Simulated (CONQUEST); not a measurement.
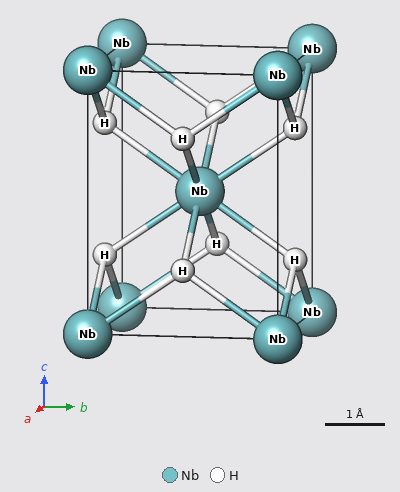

*The input geometry (ball-and-stick view of the cell of the calculation, seen slightly off an axis).*

# Run report: NbH2, geometry relaxation (part 1 of 2)

The run: geometry relaxation of NbH2 (Immm, 6 atoms in the cell). Method and program: Kohn-Sham DFT of a periodic cell, PBE with D2, PseudoDojo NC PBE, no spin polarisation (CONQUEST 1.3).

The structure derives from an entry of the Crystallography Open Database. It belongs to a series of runs on one base structure; here: edges of the box strained at random at fixed volume.

Input
```
IO.Title NbH2
IO.Coordinates coords.dat
IO.FractionalAtomicCoords T
IO.Iprint 2
IO.Iprint_init 1
General.NumberOfSpecies 2
General.PseudopotentialType hamann
General.DFT_D2 T
AtomMove.TypeOfRun cg
Grid.GridCutoff 120
DM.SolutionMethod diagon
Diag.MPMesh T
Diag.GammaCentred T
Diag.MPMeshX 5
Diag.MPMeshY 5
Diag.MPMeshZ 4
Diag.kT 0.00183747
minE.SCTolerance 1e-6
SC.MaxIters 100
IO.AtomChargeOutput T
AtomMove.NumSteps 25
AtomMove.WriteExtXYZ T
AtomMove.OutputFreq 1
AtomMove.WriteXSF F
AtomMove.MaxForceTol 5e-4
AtomMove.OptCell T
AtomMove.OptCellMethod 1
AtomMove.StressTolerance 0.2
AtomMove.CGLineMin safe
%block ChemicalSpeciesLabel
1 92.910 Nb
2 1.010 H
%endblock
```

Command:
```bash
Conquest
```

What the program printed
```
Simulation cell dimensions:     6.0136 a0 x     6.2195 a0 x     8.5709 a0

      Atomic coordinates (a0)
         Atom         X         Y         Z  Species
            1    0.0000    0.0000    0.0000        1
            2    3.0068    3.1098    4.2855        1
            3    0.0000    3.1098    2.1427        2
            4    3.0068    0.0000    6.4282        2
            5    0.0000    3.1098    6.4282        2
            6    3.0068    0.0000    2.1427        2

         Monkhorst-Pack mesh:   5 x   5 x   4 gamma-centred
        This calculation includes non-local pseudopotentials,
         with a maximum core radius of      8.30698119

    Job title: NbH2
    Job to be run: CG cell relaxation

    Ground state search:
      Support functions represented with PAO basis
      1:1 PAO to SF mapping
      Non-spin-polarised electrons
      Solving for the K matrix using diagonalisation
      Using Fermi-Dirac smearing

    Integration grid size:     32 x   32 x   48

    Integration grid spacing:  0.188 a0 x 0.194 a0 x 0.179 a0

    Number of species:  2
    --------------------------------------------------------
    |   #  mass (au)  Charge (e)  SF Rad (a0)  NSF  Label  |
    --------------------------------------------------------
    |   1     92.910      13.000        8.552   10  Nb     |
    |   2      1.010       1.000        6.997    1  H      |
    --------------------------------------------------------
          SCF tolerance:                 0.00000100
          SCF iterations:               100

    The functional used will be GGA PBE96

           radial cut-off to be used is taken to be max PAO cut-off radius for this species:    8.306981

           greatest ang. mom. for making density from PAOs:  2

           radial cut-off to be used is taken to be max PAO cut-off radius for this species:    6.727264

           greatest ang. mom. for making density from PAOs:  0
    Minimum blocs/proc is      768. Maximum blocs/proc is      768
    set_atom_dens: In set_atomic_density, electrons :      30.000000000000
 matrix_size & matrix_size_padH =           24          24

    Screened ion int: energy:     -91.909485085755 Ha

    cell_cg_run: starting relaxation with safemin line minimisation
    cell_cg_run: tolerance:   0.2000 GPa Maximum steps:   25
      PulayMixSC: Starting Pulay mixing, A_up =  0.500 A_dn =  0.500
      PulayMixSC: Spin non-polarised calculation.
          Harris-Foulkes Energy            :      -126.993047974705391 Ha
          Free Energy (E-TS)               :      -126.993515747666351 Ha
      PulayMixSC: Pulay iteration     1 residual:              0.58227E-02
          Harris-Foulkes Energy            :      -126.932772461167701 Ha
          Free Energy (E-TS)               :      -126.933288295081738 Ha
      PulayMixSC: Pulay iteration     2 residual:              0.16260E-02
          Harris-Foulkes Energy            :      -126.927491788128521 Ha
          Free Energy (E-TS)               :      -126.928029614314440 Ha
      PulayMixSC: Pulay iteration     3 residual:              0.20959E-03
          Harris-Foulkes Energy            :      -126.927512225878999 Ha
          Free Energy (E-TS)               :      -126.928045594914124 Ha
      PulayMixSC: Pulay iteration     4 residual:              0.55747E-04
          Harris-Foulkes Energy            :      -126.927504558996759 Ha
          Free Energy (E-TS)               :      -126.928039172288948 Ha
      PulayMixSC: Pulay iteration     5 residual:              0.14625E-04
          Harris-Foulkes Energy            :      -126.927504539366311 Ha
          Free Energy (E-TS)               :      -126.928039000746452 Ha
      PulayMixSC: Pulay iteration     6 residual:              0.89989E-06
      PulayMixSC: Reached SCF tolerance of  0.89989E-06 after      6 iterations
      | Number of electrons      =        30.000025
      | GS Energy as E-(1/2)TS   =      -126.927771770056381 Ha
      | Free Energy as E-TS      =      -126.928039000746452 Ha
      |* Harris-Foulkes energy   =      -126.927504539366311 Ha
      |* DFT total energy        =      -126.927504538145570 Ha

      force: Forces on atoms (Ha/a0)
      force:  Atom   X              Y              Z
      force:     1  -0.0000000000   0.0000000000   0.0000000000
      force:     2   0.0000000000  -0.0000000000   0.0000000000
      force:     3   0.0000000000  -0.0000000000  -0.0034669184
      force:     4  -0.0000000000  -0.0000000000  -0.0034669184
      force:     5   0.0000000000   0.0000000000   0.0034669184
      force:     6  -0.0000000000   0.0000000000   0.0034669184

      force: Maximum force :        0.00346692(Ha/a0) on atom         3 in z direction
      force: Force Residual:        0.00283073 Ha/a0
      force: Total stress:        -12.85412281    -2.06203311    -9.80029993 GPa
      force: Average pressure:      8.23881862 GPa

      get_E_and_F: Change in energy during last step of electronic optimisation:  0.19630E-07

    GeomOpt - Iter:    0 MaxStr:  12.85412281 GPa H:    -126.92750454 Ha dH:   0.00000000Ha

      safemin_cell: seeking bracketing triplet of points

      PulayMixSC: Starting Pulay mixing, A_up =  0.500 A_dn =  0.500
      PulayMixSC: Spin non-polarised calculation.
          Harris-Foulkes Energy            :      -126.929660844882179 Ha
          Free Energy (E-TS)               :      -126.930228542832324 Ha
      PulayMixSC: Pulay iteration     1 residual:              0.12362E-03
          Harris-Foulkes Energy            :      -126.929645222871059 Ha
          Free Energy (E-TS)               :      -126.930213299455588 Ha
      PulayMixSC: Pulay iteration     2 residual:              0.52420E-04
          Harris-Foulkes Energy            :      -126.929642226096249 Ha
          Free Energy (E-TS)               :      -126.930210319149083 Ha
      PulayMixSC: Pulay iteration     3 residual:              0.75522E-05
          Harris-Foulkes Energy            :      -126.929641882128251 Ha
          Free Energy (E-TS)               :      -126.930209710873399 Ha
      PulayMixSC: Pulay iteration     4 residual:              0.65860E-06
      PulayMixSC: Reached SCF tolerance of  0.65860E-06 after      4 iterations
      | Number of electrons      =        30.000024
      | GS Energy as E-(1/2)TS   =      -126.929925796500825 Ha
      | Free Energy as E-TS      =      -126.930209710873399 Ha
      |* Harris-Foulkes energy   =      -126.929641882128251 Ha
      |* DFT total energy        =      -126.929641881823486 Ha
      get_E_and_F: Change in energy during last step of electronic optimisation:  0.34397E-06
      PulayMixSC: Starting Pulay mixing, A_up =  0.500 A_dn =  0.500
      PulayMixSC: Spin non-polarised calculation.
          Harris-Foulkes Energy            :      -126.929955227177501 Ha
          Free Energy (E-TS)               :      -126.930540571494021 Ha
[... 109 further cycles ...]
      PulayMixSC: Pulay iteration     1 residual:              0.27078E-05
          Harris-Foulkes Energy            :      -126.930365537344187 Ha
          Free Energy (E-TS)               :      -126.930884731677494 Ha
      PulayMixSC: Pulay iteration     2 residual:              0.12109E-05
          Harris-Foulkes Energy            :      -126.930365207703190 Ha
          Free Energy (E-TS)               :      -126.930884436847734 Ha
      PulayMixSC: Pulay iteration     3 residual:              0.47355E-06
      PulayMixSC: Reached SCF tolerance of  0.47355E-06 after      3 iterations
      | Number of electrons      =        30.000026
      | GS Energy as E-(1/2)TS   =      -126.930624822275462 Ha
      | Free Energy as E-TS      =      -126.930884436847734 Ha
      |* Harris-Foulkes energy   =      -126.930365207703190 Ha
      |* DFT total energy        =      -126.930365204940884 Ha
      get_E_and_F: Change in energy during last step of electronic optimisation:  0.32964E-06

WARNING: Electronic structure dE is similar to atom movement dE; increase tolerance      0.000000329641     -0.000000269359

      PulayMixSC: Starting Pulay mixing, A_up =  0.500 A_dn =  0.500
      PulayMixSC: Spin non-polarised calculation.
          Harris-Foulkes Energy            :      -126.930362808504640 Ha
          Free Energy (E-TS)               :      -126.930882712967204 Ha
      PulayMixSC: Pulay iteration     1 residual:              0.46892E-05
          Harris-Foulkes Energy            :      -126.930362885298734 Ha
          Free Energy (E-TS)               :      -126.930882744159931 Ha
      PulayMixSC: Pulay iteration     2 residual:              0.14280E-04
          Harris-Foulkes Energy            :      -126.930362542684577 Ha
          Free Energy (E-TS)               :      -126.930882390275869 Ha
      PulayMixSC: Pulay iteration     3 residual:              0.12387E-05
          Harris-Foulkes Energy            :      -126.930362762329906 Ha
          Free Energy (E-TS)               :      -126.930882580254362 Ha
      PulayMixSC: Pulay iteration     4 residual:              0.84858E-07
      PulayMixSC: Reached SCF tolerance of  0.84858E-07 after      4 iterations
      | Number of electrons      =        30.000024
      | GS Energy as E-(1/2)TS   =      -126.930622671292127 Ha
      | Free Energy as E-TS      =      -126.930882580254362 Ha
      |* Harris-Foulkes energy   =      -126.930362762329906 Ha
      |* DFT total energy        =      -126.930362762342611 Ha
      get_E_and_F: Change in energy during last step of electronic optimisation: -0.21965E-06

      safemin_cell: Interpolating minimum

      PulayMixSC: Starting Pulay mixing, A_up =  0.500 A_dn =  0.500
      PulayMixSC: Spin non-polarised calculation.
          Harris-Foulkes Energy            :      -126.930366078574309 Ha
          Free Energy (E-TS)               :      -126.930884576934034 Ha
      PulayMixSC: Pulay iteration     1 residual:              0.51473E-05
          Harris-Foulkes Energy            :      -126.930365841291575 Ha
          Free Energy (E-TS)               :      -126.930884431953459 Ha
      PulayMixSC: Pulay iteration     2 residual:              0.22980E-05
          Harris-Foulkes Energy            :      -126.930365664656875 Ha
          Free Energy (E-TS)               :      -126.930884327329991 Ha
      PulayMixSC: Pulay iteration     3 residual:              0.27009E-06
      PulayMixSC: Reached SCF tolerance of  0.27009E-06 after      3 iterations
      | Number of electrons      =        30.000023
      | GS Energy as E-(1/2)TS   =      -126.930624995993426 Ha
      | Free Energy as E-TS      =      -126.930884327329991 Ha
      |* Harris-Foulkes energy   =      -126.930365664656875 Ha
      |* DFT total energy        =      -126.930365664045766 Ha

      force: Forces on atoms (Ha/a0)
      force:  Atom   X              Y              Z
      force:     1   0.0000000000   0.0000000000  -0.0000000000
      force:     2  -0.0000000000  -0.0000000000  -0.0000000000
      force:     3   0.0000000000   0.0000000000  -0.0000023107
      force:     4  -0.0000000000   0.0000000000  -0.0000017436
      force:     5   0.0000000000  -0.0000000000   0.0000023107
      force:     6   0.0000000000   0.0000000000   0.0000017436

      force: Maximum force :        0.00000231(Ha/a0) on atom         3 in z direction
      force: Force Residual:        0.00000167 Ha/a0
      force: Total stress:         -0.04786929    -0.04215241    -0.08803489 GPa
      force: Average pressure:      0.05935219 GPa

      get_E_and_F: Change in energy during last step of electronic optimisation:  0.17663E-06
      safemin_cell: exit after    3 iterations with enthalpy     -126.9303656647 Ha

    cell_cg_run: simulation cell dimensions:
           6.15810 a0 x      6.15824 a0 x      8.79185 a0

    GeomOpt - Iter:    7 MaxStr:   0.08803489 GPa H:    -126.93036566 Ha dH:  -0.00000073Ha

    Maximum stress:                0.08803489 GPa
    Stress tolerance:              0.20000000 GPa
    Change in stress:              0.20070834 GPa
    Enthalpy change:              -0.00000073 Ha
    Enthalpy tolerance:            0.00001000 Ha

    GeomOpt converged in    7 iterations
    cell_cg_run:Enthalpy change below threshold:         -0.00000073 Ha
    cell_cg_run:Maximum stress below threshold:           0.08803489 GPa

    cell_cg_run: final simulation box dimensions are:
             6.15810 a0 x      6.15824 a0 x      8.79185 a0

    BIBLIOGRAPHY: Please consider citing the following references in the conquest.bib file

    CONQUEST:         Bowler2002pt, Miyazaki2004, Nakata2020
    Basis:            Bowler2019
    DM:               Bowler:2006xr
    Pseudopotentials: Hamann2013, Bowler2019
    XC functional:    Perdew1996

    Warnings written to file Conquest_warnings; please check
```

The PBE+D2 cell relaxation behind this took 6.7 min (wall time) on one thread of Intel Xeon Platinum 8259CL (Skylake/Cascade Lake). The host was shared with other jobs, which can slow a run.
